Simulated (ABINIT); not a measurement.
# PtTe2: single-point calculation (part 3 of 3)

PtTe2 (P-3m1, 3 atoms in the cell); Kohn-Sham DFT of a periodic cell, LDA, PseudoDojo NC SR LDA v0.4.1 standard, no spin polarisation (ABINIT 10.8.3); cutoff 952.4 eV, 6×6×4 k-mesh, fermi-dirac of 0.05 eV. The structure derives from an entry of the Crystallography Open Database.

### Output, continued
```
   0.30051    0.34103    0.36317    0.44766    0.51615    0.53611
      occupation numbers for kpt#  19
   2.00000    2.00000    2.00000    2.00000    2.00000    2.00000    2.00000    2.00000
   2.00000    2.00000    2.00000    2.00000    2.00000    2.00000    2.00000    2.00000
   2.00000    2.00000    2.00000    2.00000    2.00000    2.00000    2.00000    2.00000
   1.99954    0.00000    0.00000    0.00000    0.00000    0.00000
 kpt#  20, nband= 30, wtk=  0.04167, kpt=  0.3333  0.0000  0.5000 (reduced coord)
  -3.34376   -1.65735   -1.65727   -1.65261   -1.06305   -1.06299   -1.06283   -1.06270
  -1.06267   -1.06256   -1.06251   -1.06232   -1.06223   -1.06223   -0.14957   -0.13190
   0.06724    0.09309    0.10697    0.16035    0.16200    0.18785    0.21370    0.24660
   0.28985    0.33969    0.34849    0.44584    0.48853    0.58205
      occupation numbers for kpt#  20
   2.00000    2.00000    2.00000    2.00000    2.00000    2.00000    2.00000    2.00000
   2.00000    2.00000    2.00000    2.00000    2.00000    2.00000    2.00000    2.00000
   2.00000    2.00000    2.00000    2.00000    2.00000    2.00000    2.00000    2.00000
   2.00000    0.00000    0.00000    0.00000    0.00000    0.00000
 kpt#  21, nband= 30, wtk=  0.02083, kpt=  0.5000  0.0000  0.5000 (reduced coord)
  -3.34376   -1.65740   -1.65728   -1.65261   -1.06301   -1.06299   -1.06287   -1.06271
  -1.06266   -1.06258   -1.06247   -1.06226   -1.06225   -1.06223   -0.13673   -0.12214
   0.04009    0.10013    0.10793    0.14306    0.17817    0.18180    0.19169    0.21640
   0.28563    0.33801    0.36481    0.47121    0.47139    0.54950
      occupation numbers for kpt#  21
   2.00000    2.00000    2.00000    2.00000    2.00000    2.00000    2.00000    2.00000
   2.00000    2.00000    2.00000    2.00000    2.00000    2.00000    2.00000    2.00000
   2.00000    2.00000    2.00000    2.00000    2.00000    2.00000    2.00000    2.00000
   2.00000    0.00001    0.00000    0.00000    0.00000    0.00000
 kpt#  22, nband= 30, wtk=  0.04167, kpt=  0.1667  0.1667  0.5000 (reduced coord)
  -3.34376   -1.65732   -1.65727   -1.65261   -1.06308   -1.06294   -1.06282   -1.06274
  -1.06261   -1.06260   -1.06253   -1.06236   -1.06223   -1.06222   -0.15677   -0.13452
   0.07545    0.09476    0.12306    0.14457    0.16045    0.18748    0.24440    0.25147
   0.26809    0.32632    0.37384    0.47851    0.50070    0.55296
      occupation numbers for kpt#  22
   2.00000    2.00000    2.00000    2.00000    2.00000    2.00000    2.00000    2.00000
   2.00000    2.00000    2.00000    2.00000    2.00000    2.00000    2.00000    2.00000
   2.00000    2.00000    2.00000    2.00000    2.00000    2.00000    2.00000    2.00000
   2.00000    0.00685    0.00000    0.00000    0.00000    0.00000
 kpt#  23, nband= 30, wtk=  0.08333, kpt=  0.3333  0.1667  0.5000 (reduced coord)
  -3.34376   -1.65737   -1.65730   -1.65262   -1.06303   -1.06292   -1.06284   -1.06272
  -1.06265   -1.06258   -1.06254   -1.06231   -1.06223   -1.06222   -0.13425   -0.12643
   0.05818    0.08565    0.11933    0.14437    0.15904    0.18075    0.19224    0.21937
   0.24178    0.37225    0.38936    0.48301    0.50870    0.57501
      occupation numbers for kpt#  23
   2.00000    2.00000    2.00000    2.00000    2.00000    2.00000    2.00000    2.00000
   2.00000    2.00000    2.00000    2.00000    2.00000    2.00000    2.00000    2.00000
   2.00000    2.00000    2.00000    2.00000    2.00000    2.00000    2.00000    2.00000
   2.00000    0.00000    0.00000    0.00000    0.00000    0.00000
 kpt#  24, nband= 30, wtk=  0.01389, kpt=  0.3333  0.3333  0.5000 (reduced coord)
  -3.34376   -1.65735   -1.65735   -1.65262   -1.06291   -1.06291   -1.06281   -1.06281
  -1.06260   -1.06258   -1.06258   -1.06234   -1.06221   -1.06221   -0.12493   -0.12493
   0.08315    0.08335    0.08335    0.15876    0.15876    0.16382    0.17908    0.21243
   0.21243    0.40397    0.40397    0.52886    0.56409    0.56479
      occupation numbers for kpt#  24
   2.00000    2.00000    2.00000    2.00000    2.00000    2.00000    2.00000    2.00000
   2.00000    2.00000    2.00000    2.00000    2.00000    2.00000    2.00000    2.00000
   2.00000    2.00000    2.00000    2.00000    2.00000    2.00000    2.00000    2.00000
   2.00000    0.00000    0.00000    0.00000    0.00000    0.00000
 Fermi (or HOMO) energy (eV) =   8.59599   Average Vxc (eV)= -11.66486
 Eigenvalues (   eV  ) for nkpt=  24  k points:
 kpt#   1, nband= 30, wtk=  0.00694, kpt=  0.0000  0.0000  0.0000 (reduced coord)
 -90.98832  -45.09570  -45.09570  -44.97022  -28.93062  -28.93062  -28.91646  -28.91646
 -28.91568  -28.91568  -28.91464  -28.91070  -28.90315  -28.90315   -5.79664   -2.27872
   1.67592    2.47520    2.47520    4.57857    4.57857    5.84949    7.98263    7.98263
   9.73785    9.73785    9.89969   11.27629   12.81038   14.47701
 kpt#   2, nband= 30, wtk=  0.04167, kpt=  0.1667  0.0000  0.0000 (reduced coord)
 -90.98832  -45.09680  -45.09617  -44.96989  -28.93016  -28.92841  -28.91898  -28.91768
 -28.91602  -28.91517  -28.91162  -28.90974  -28.90459  -28.90268   -5.48613   -2.46327
   2.01113    2.64622    2.71729    4.26502    4.44655    5.42532    6.69304    7.27199
   8.41263   10.13206   10.21422   12.45303   13.49531   15.10209
 kpt#   3, nband= 30, wtk=  0.04167, kpt=  0.3333  0.0000  0.0000 (reduced coord)
 -90.98832  -45.09875  -45.09652  -44.96978  -28.92913  -28.92705  -28.92130  -28.91829
 -28.91487  -28.91455  -28.91041  -28.90822  -28.90538  -28.90156   -4.65428   -2.91208
   2.37537    3.01694    3.06813    3.62457    4.37057    4.94551    5.87998    6.04181
   6.72983    9.41919   10.88594   12.14715   14.33742   14.84258
 kpt#   4, nband= 30, wtk=  0.02083, kpt=  0.5000  0.0000  0.0000 (reduced coord)
 -90.98827  -45.09976  -45.09672  -44.96937  -28.92913  -28.92855  -28.92140  -28.91697
 -28.91486  -28.91378  -28.91036  -28.90688  -28.90561  -28.90093   -3.78465   -3.49740
   1.60050    3.17891    3.55831    4.67979    4.86720    4.91558    5.00891    5.07971
   5.64155    8.79154   11.16809   12.26288   13.86756   14.36167
 kpt#   5, nband= 30, wtk=  0.04167, kpt=  0.1667  0.1667  0.0000 (reduced coord)
 -90.98838  -45.09817  -45.09694  -44.96989  -28.93076  -28.92468  -28.92095  -28.91936
 -28.91571  -28.91422  -28.91042  -28.90887  -28.90535  -28.90172   -4.91325   -2.75621
   2.54815    2.94872    3.02079    3.49012    4.16384    4.93864    5.96544    6.09478
   8.47944    9.24239   10.14685   12.36014   13.82149   14.70471
 kpt#   6, nband= 30, wtk=  0.08333, kpt=  0.3333  0.1667  0.0000 (reduced coord)
 -90.98834  -45.09923  -45.09755  -44.96957  -28.93292  -28.92398  -28.91996  -28.91915
 -28.91542  -28.91298  -28.91167  -28.90669  -28.90542  -28.90052   -4.01415   -3.20682
   1.89932    2.93462    3.35247    3.69102    4.21311    4.88062    5.57608    5.64015
   7.14151    8.74173    9.72027   11.87367   13.79934   15.57954
 kpt#   7, nband= 30, wtk=  0.01389, kpt=  0.3333  0.3333  0.0000 (reduced coord)
 -90.98832  -45.09869  -45.09869  -44.96947  -28.93531  -28.92094  -28.92094  -28.91737
 -28.91546  -28.91546  -28.91099  -28.90562  -28.90562  -28.89981   -3.47312   -3.47312
   1.60912    2.81980    2.81980    4.01280    4.01280    4.71169    6.38354    6.57392
   6.57392    8.39381    8.39381   11.39371   15.00729   16.24532
 kpt#   8, nband= 30, wtk=  0.01389, kpt=  0.0000  0.0000  0.2500 (reduced coord)
 -90.98836  -45.09595  -45.09595  -44.97011  -28.92836  -28.92836  -28.91854  -28.91854
 -28.91530  -28.91530  -28.91408  -28.91119  -28.90380  -28.90380   -5.53679   -3.06444
   2.51255    2.51255    2.70149    4.56083    4.56083    5.93096    7.66009    7.66009
   8.61368   10.27338   10.27338   11.73159   13.68541   14.10531
 kpt#   9, nband= 30, wtk=  0.04167, kpt=  0.1667  0.0000  0.2500 (reduced coord)
 -90.98835  -45.09681  -45.09621  -44.97007  -28.92807  -28.92663  -28.92040  -28.91689
 -28.91655  -28.91616  -28.91216  -28.90993  -28.90476  -28.90356   -5.22826   -3.08993
   2.16421    2.72288    3.27218    4.30076    4.36732    5.65989    6.72441    7.06377
   7.64305    9.98573   10.71133   12.98686   13.82575   14.35073
 kpt#  10, nband= 30, wtk=  0.04167, kpt=  0.3333  0.0000  0.2500 (reduced coord)
 -90.98837  -45.09884  -45.09670  -44.97001  -28.92597  -28.92406  -28.92250  -28.92077
 -28.91618  -28.91379  -28.91120  -28.90839  -28.90430  -28.90375   -4.39225   -3.27786
   2.23854    2.97632    3.04808    4.05306    4.28799    5.15069    5.61155    6.20965
   6.25677   10.35083   10.67876   12.26846   13.30199   15.80252
 kpt#  11, nband= 30, wtk=  0.04167, kpt=  0.5000  0.0000  0.2500 (reduced coord)
 -90.98835  -45.09974  -45.09693  -44.96985  -28.92803  -28.92713  -28.92119  -28.91661
 -28.91598  -28.91334  -28.91235  -28.90692  -28.90428  -28.90284   -3.75499   -3.41147
   1.34502    3.04468    3.07992    4.16919    4.84999    4.93331    5.13715    5.42629
   6.73339    9.87842   10.07558   11.76718   12.75743   16.09100
 kpt#  12, nband= 30, wtk=  0.04167, kpt= -0.3333  0.0000  0.2500 (reduced coord)
 -90.98837  -45.09885  -45.09670  -44.97001  -28.92875  -28.92869  -28.91995  -28.91686
 -28.91598  -28.91256  -28.91242  -28.90724  -28.90640  -28.90205   -4.49478   -3.04891
   1.71925    2.72484    2.88715    4.14400    4.47723    4.98904    6.31657    6.47555
   8.11246    8.55549    9.69187   11.70355   13.08527   16.28845
 kpt#  13, nband= 30, wtk=  0.04167, kpt= -0.1667  0.0000  0.2500 (reduced coord)
 -90.98835  -45.09681  -45.09622  -44.97008  -28.92933  -28.92693  -28.91879  -28.91838
 -28.91723  -28.91381  -28.91229  -28.91014  -28.90564  -28.90255   -5.23930   -3.05020
   2.10152    2.62230    3.32767    4.08832    4.45426    5.40823    6.84881    7.75637
   8.96064    9.31967    9.52367   11.86729   13.35103   15.04359
 kpt#  14, nband= 30, wtk=  0.08333, kpt=  0.1667  0.1667  0.2500 (reduced coord)
 -90.98835  -45.09812  -45.09678  -44.96985  -28.92814  -28.92649  -28.92052  -28.91835
 -28.91584  -28.91441  -28.91120  -28.90858  -28.90557  -28.90280   -4.68493   -3.11372
   2.13994    2.78970    3.25578    3.82098    4.25367    5.02257    6.14824    6.75718
   7.43618    9.05377   10.53521   12.66519   14.30035   14.40036
 kpt#  15, nband= 30, wtk=  0.08333, kpt=  0.3333  0.1667  0.2500 (reduced coord)
 -90.98837  -45.09936  -45.09753  -44.96978  -28.92928  -28.92317  -28.92199  -28.91913
 -28.91494  -28.91367  -28.91219  -28.90670  -28.90451  -28.90318   -3.81280   -3.37129
   1.87665    2.68511    3.22048    3.73204    4.27216    4.90327    5.15588    6.03692
   6.76621    9.06175   10.53780   12.81874   13.97961   15.15022
 kpt#  16, nband= 30, wtk=  0.08333, kpt=  0.5000  0.1667  0.2500 (reduced coord)
 -90.98837  -45.09936  -45.09753  -44.96978  -28.93012  -28.92553  -28.92057  -28.91658
 -28.91598  -28.91315  -28.91274  -28.90585  -28.90550  -28.90274   -3.93098   -3.19744
   1.62441    2.55459    3.15160    4.09737    4.27514    4.91250    5.45811    5.67495
   7.35340    8.85207   10.03017   12.60093   14.06312   15.10266
 kpt#  17, nband= 30, wtk=  0.02778, kpt=  0.3333  0.3333  0.2500 (reduced coord)
 -90.98833  -45.09865  -45.09865  -44.96961  -28.93082  -28.92229  -28.92229  -28.91630
 -28.91479  -28.91479  -28.91296  -28.90492  -28.90492  -28.90345   -3.43699   -3.43699
   1.87822    2.51915    2.51915    4.18662    4.18662    4.70331    5.47715    6.07127
   6.07127    9.64237    9.64237   12.82985   15.19518   16.25357
 kpt#  18, nband= 30, wtk=  0.00694, kpt=  0.0000  0.0000  0.5000 (reduced coord)
 -90.98834  -45.09608  -45.09608  -44.96974  -28.92452  -28.92452  -28.92122  -28.92122
 -28.91597  -28.91597  -28.91297  -28.91216  -28.90428  -28.90428   -5.09907   -3.88757
   2.55094    2.55094    3.78980    4.54518    4.54518    6.20880    7.17994    7.40656
   7.40656   10.84512   10.84512   12.62176   13.61268   13.61271
 kpt#  19, nband= 30, wtk=  0.04167, kpt=  0.1667  0.0000  0.5000 (reduced coord)
 -90.98832  -45.09685  -45.09605  -44.96988  -28.92622  -28.92490  -28.92115  -28.91997
 -28.91567  -28.91473  -28.91303  -28.91039  -28.90450  -28.90442   -4.79685   -3.79820
   2.24739    2.69536    3.72733    4.24051    4.38275    5.57067    6.96449    7.39883
   8.17733    9.27978    9.88228   12.18136   14.04519   14.58830
 kpt#  20, nband= 30, wtk=  0.04167, kpt=  0.3333  0.0000  0.5000 (reduced coord)
 -90.98836  -45.09892  -45.09668  -44.96985  -28.92704  -28.92536  -28.92118  -28.91756
 -28.91678  -28.91368  -28.91241  -28.90728  -28.90488  -28.90463   -4.06998   -3.58921
   1.82974    2.53312    2.91067    4.36321    4.40814    5.11171    5.81497    6.71039
   7.88725    9.24346    9.48293   12.13193   13.29357   15.83849
 kpt#  21, nband= 30, wtk=  0.02083, kpt=  0.5000  0.0000  0.5000 (reduced coord)
 -90.98840  -45.10003  -45.09695  -44.96991  -28.92584  -28.92550  -28.92217  -28.91771
 -28.91640  -28.91440  -28.91115  -28.90556  -28.90521  -28.90484   -3.72070   -3.32369
   1.09090    2.72468    2.93684    3.89275    4.84831    4.94698    5.21607    5.88854
   7.77241    9.19769    9.92706   12.82223   12.82728   14.95260
 kpt#  22, nband= 30, wtk=  0.04167, kpt=  0.1667  0.1667  0.5000 (reduced coord)
 -90.98832  -45.09792  -45.09668  -44.96994  -28.92775  -28.92411  -28.92085  -28.91851
 -28.91512  -28.91494  -28.91304  -28.90819  -28.90470  -28.90459   -4.26585   -3.66048
   2.05318    2.57849    3.34863    3.93405    4.36596    5.10173    6.65050    6.84273
   7.29520    8.87968   10.17280   13.02098   13.62479   15.04668
 kpt#  23, nband= 30, wtk=  0.08333, kpt=  0.3333  0.1667  0.5000 (reduced coord)
 -90.98839  -45.09941  -45.09749  -44.97002  -28.92651  -28.92358  -28.92125  -28.91800
 -28.91608  -28.91415  -28.91311  -28.90698  -28.90464  -28.90444   -3.65309   -3.44028
   1.58313    2.33075    3.24713    3.92853    4.32776    4.91859    5.23100    5.96928
   6.57928   10.12948   10.59502   13.14327   13.84255   15.64677
 kpt#  24, nband= 30, wtk=  0.01389, kpt=  0.3333  0.3333  0.5000 (reduced coord)
 -90.98843  -45.09879  -45.09879  -44.97020  -28.92337  -28.92337  -28.92061  -28.92055
 -28.91473  -28.91440  -28.91440  -28.90776  -28.90428  -28.90428   -3.39963   -3.39963
   2.26254    2.26817    2.26817    4.32018    4.32018    4.45769    4.87293    5.78064
   5.78064   10.99271   10.99271   14.39102   15.34971   15.36867
 Total charge density [el/Bohr^3]
)     Maximum=    1.5847E+00  at reduced coord.    0.7778    0.4000    0.7407
)Next maximum=    1.5847E+00  at reduced coord.    0.6222    0.4000    0.7407
)     Minimum=    2.7817E-03  at reduced coord.    0.3333    0.6667    0.2593
)Next minimum=    2.7817E-03  at reduced coord.    0.6667    0.3333    0.7407
   Integrated=    5.0000E+01

--- !EnergyTerms
iteration_state     : {dtset: 1, }
comment             : Components of total free energy in Hartree
kinetic             :  1.51116775552841E+02
hartree             :  8.19713899624097E+01
xc                  : -7.22825559172747E+01
Ewald energy        : -2.07669372374742E+02
psp_core            :  1.01114497608709E+01
local_psp           : -2.53247585771682E+02
non_local_psp       : -4.99927402272351E+01
internal            : -3.39992639014812E+02
'-kT*entropy'       : -2.87718761285176E-04
total_energy        : -3.39992926733573E+02
total_energy_eV     : -9.25167885024877E+03
band_energy         : -3.54341152072623E+01
...

 Cartesian components of stress tensor (hartree/bohr^3)
  sigma(1 1)= -5.31900262E-05  sigma(3 2)=  0.00000000E+00
  sigma(2 2)= -5.31900270E-05  sigma(3 1)=  0.00000000E+00
  sigma(3 3)= -4.10848925E-05  sigma(2 1)=  0.00000000E+00

-Cartesian components of stress tensor (GPa)         [Pressure=  1.4462E+00 GPa]
- sigma(1 1)= -1.56490460E+00  sigma(3 2)=  0.00000000E+00
- sigma(2 2)= -1.56490462E+00  sigma(3 1)=  0.00000000E+00
- sigma(3 3)= -1.20875927E+00  sigma(2 1)=  0.00000000E+00

== END DATASET(S) ==============================================================
================================================================================

 -outvars: echo values of variables after computation  --------
            acell      7.5778017649E+00  7.5778017649E+00  9.8284655808E+00 Bohr
           etotal     -3.3999292673E+02
            fcart     -0.0000000000E+00 -8.7531421845E-28 -0.0000000000E+00
                      -2.8426663106E-28  6.0177852518E-28 -1.3515133131E-02
                       2.8426663106E-28  2.7353569327E-28  1.3515133131E-02
            rprim      1.0000000000E+00  0.0000000000E+00  0.0000000000E+00
                      -5.0000000000E-01  8.6602540380E-01  0.0000000000E+00
                       0.0000000000E+00  0.0000000000E+00  1.0000000000E+00
           strten     -5.3190026217E-05 -5.3190026958E-05 -4.1084892513E-05
                       0.0000000000E+00  0.0000000000E+00  0.0000000000E+00
           xangst      0.0000000000E+00  0.0000000000E+00  0.0000000000E+00
                       2.0050000000E+00  1.1575872897E+00  3.9007499991E+00
                       5.2766745360E-16  2.3151745795E+00  1.3002500009E+00
             xred      0.0000000000E+00  0.0000000000E+00  0.0000000000E+00
                       6.6666666667E-01  3.3333333333E-01  7.4999999983E-01
                       3.3333333333E-01  6.6666666667E-01  2.5000000017E-01
 Calculation completed.
```

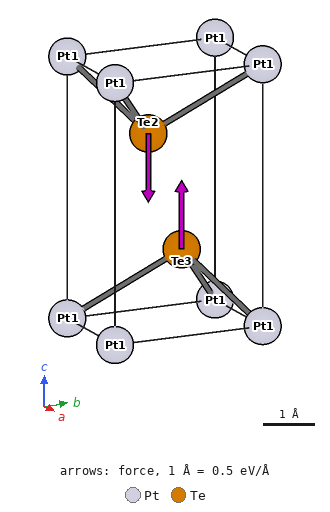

**Figure 1.** Forces on the atoms as pink arrows (ball-and-stick view of the cell of the calculation, seen slightly off an axis; atoms are numbered from 1 in the order of the input). The largest act on Te2, Te3 (0.69 eV/Å). The geometry is not a stationary point of this energy.

This output came from the following input.

### Input file
```
# Pseudopotentials
pp_dirpath "./"
pseudos "Pt.upf, Te.upf"

# Structure
acell 4.01 4.01 5.201 Angstrom
rprim
     1.0000000000     0.0000000000     0.0000000000
    -0.5000000000     0.8660254038     0.0000000000
     0.0000000000     0.0000000000     1.0000000000
ntypat 2
znucl 78 52
natom 3
typat 1 2 2
xcart
     0.0000000000     0.0000000000     0.0000000000
     3.7889008803     2.1875229427     7.3713491806
    -0.0000000004     4.3750458861     2.4571163935

# Plane-wave basis
ecut 35.0

# k points
kptopt 1
ngkpt 6 6 4
nshiftk 1
shiftk 0.0 0.0 0.0

# Exchange and correlation
ixc 7

# Bands and occupations
nband 30
occopt 3
tsmear 0.00183747

# SCF cycle
nstep 100
tolvrs 1.0e-10

# Output
iomode 3
prtwf 0
prtden 0
prteig 0
prtebands 0
enunit 2
prtvol 2
```

Command:
```bash
abinit run.abi > log 2>&1
```

### Results in brief

- outcome: converged
- space group (tolerance 0.01 Å): P-3m1 (164)
- electrons treated: 50
- free energy: −9251.6789 eV
- Fermi energy: 8.596 eV
- gap on the k-point mesh: none (metallic)
- pressure: 1.45 GPa
- largest force (length of the vector): 0.695 eV/Å
- hardware: 1 thread of Arm Neoverse V2, 24 GiB of memory available, shared host

Points of doubt noted for this run: cutoff too low for stress. Spin–orbit coupling is left out, which matters for Pt.
